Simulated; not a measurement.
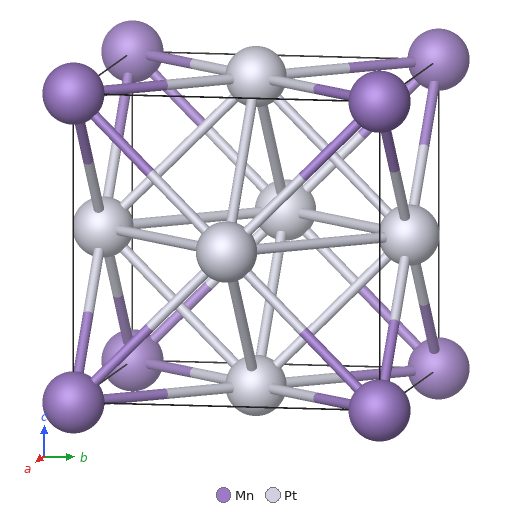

System: MnPt₃, space group Pm-3m (No. 221). The picture shows the conventional cell.

Structure:
```cif
data_structure
_symmetry_space_group_name_H-M 'P 1'
_symmetry_Int_Tables_number 1
_cell_length_a 3.8423
_cell_length_b 3.8423
_cell_length_c 3.8423
_cell_angle_alpha 90.000
_cell_angle_beta 90.000
_cell_angle_gamma 90.000
_cell_volume 56.72
loop_
_atom_site_label
_atom_site_type_symbol
_atom_site_fract_x
_atom_site_fract_y
_atom_site_fract_z
_atom_site_occupancy
Mn1 Mn 0.00000 0.00000 0.00000 1
Pt1 Pt 0.00000 0.50000 0.50000 1
Pt2 Pt 0.50000 0.00000 0.50000 1
Pt3 Pt 0.50000 0.50000 0.00000 1
```

Calculation: harmonic phonon frequencies at the zone centre with atoms at rest in the given cell, without the long-range term of polar modes, the three translations left out, imaginary frequencies are negative; plane waves with PAW datasets, Γ-centred k mesh. Level: LDA, collinear spin. The state reached is ferromagnetic.

- wave cutoff: 420 eV
- k mesh: 12×12×12
- occupations: Gaussian
- smearing width: 0.2 eV
- pressure: 0 GPa
- phonon method: linear response

Describe the result: the zone-centre optical phonon frequencies (the three acoustic modes are left out).

No frequency is imaginary, so the structure is stable to these displacements (zone-boundary modes weren't tested here). The highest mode lies at 211.1 cm⁻¹. The optical modes lie at 125.7 (×3), 175.8 (×3), 211.1 (×3) cm⁻¹.

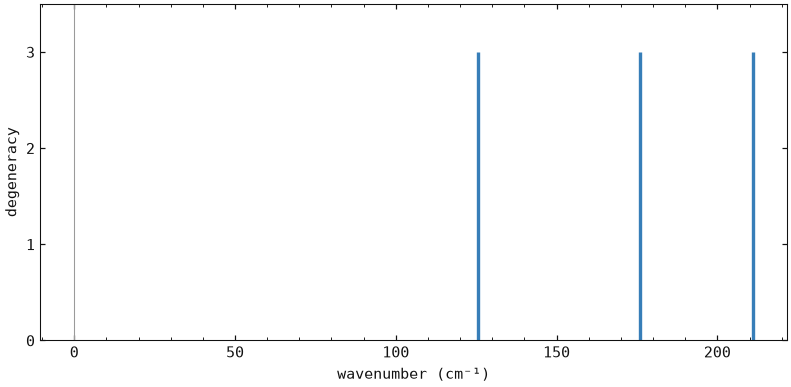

Limits of the calculation: metal sensitive to the k mesh.

Timing: the LDA phonon run behind this needed 4.2 min on 2 threads of virtual AMD Turin (Zen 5), with a peak memory of 3.5 GiB. Launch command: `dft run input.yaml --threads 2 --pin off --max-ram 6144MiB --backend cpu --events-out ev --progress --plain --runs-dir out`. The host was shared with other jobs. The program was a development build.
